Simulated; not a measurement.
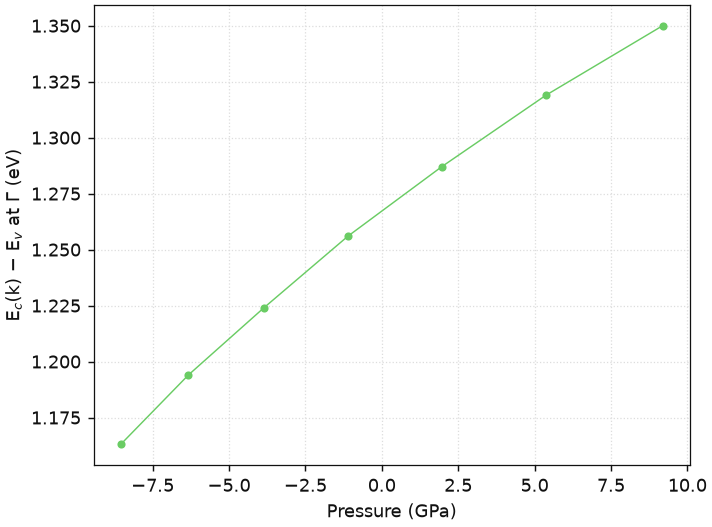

Lowest conduction level at Γ, counted from the valence-band top at Γ.

System: wurtzite ZnO, space group P6_3mc, 4 atoms in the cell. The cell is scaled at fixed shape and fractional positions. At 11.90 Å³/atom, a = 3.249 Å, c = 5.206 Å (hexagonal axes). Computed with an electronic-structure code: r2SCAN, all-electron LAPW, no spin polarisation, no spin-orbit coupling, 9×9×5 k mesh, Fermi-Dirac smearing of 0.05 eV.

### How does this level move from −8.5 GPa to 9.2 GPa?

Γ rises by 0.19 eV.

### What is the pressure coefficient?

A straight line through the points has a slope of +11 at Γ (meV per GPa).

The values:
```csv
pressure,Γ (eV),volume (Å³/atom)
−8.5 GPa,1.16,12.61
−6.3 GPa,1.19,12.38
−3.9 GPa,1.22,12.14
−1.1 GPa,1.26,11.90
2.0 GPa,1.29,11.66
5.4 GPa,1.32,11.42
9.2 GPa,1.35,11.19
```

LDA, GGA and most meta-GGA functionals understate gaps.

Wall-clock times with 4 atoms in the input: r2SCAN single point (6 runs), 14 to 16 s each on 2 threads of Intel Xeon 6975P-C (Granite Rapids); r2SCAN band structure, 34 s on 2 threads of Arm Neoverse V2. This isn't a like-for-like benchmark. The hosts were shared, and the program was a development build.
